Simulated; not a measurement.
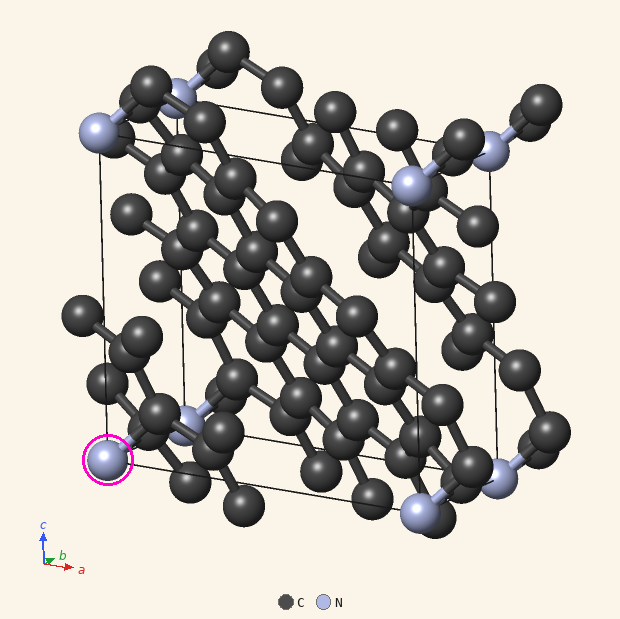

We look at a ball-and-stick model of the crystal slightly off an axis. One simulation cell is framed, with atoms on its boundary repeated. Atoms outside the box are added where they are bonded to one inside.

Treated as bonds: C–C up to 1.76 Å, C–N up to 1.71 Å (cut-off distances).

The composition is C$_{32}$N.

### How do the bonded atoms link up through the crystal?

The contacts within bonding distance build C32N layers parallel to (111).

### Name the atom inside the ring and give its neighbours.

It is the only nitrogen atom in the cell, bonded to two C in a bent arrangement.

Provenance: a structure listed in the Materials Project, repeated into a supercell with a point defect put in. Later steps of the study changed the cell or its atoms. The atoms were relaxed in a fixed cell with the program, DFT PBE+D3(BJ), scalar-relativistic, plane waves, PAW.

A run of the PBE+D3(BJ) relaxation behind this (33 atoms in its input) took 67 s of wall time on 4 threads of Intel Xeon 6975P-C (Granite Rapids), with a peak memory of 0.94 GiB. The host was shared, so the time is rough. The program was a development build.
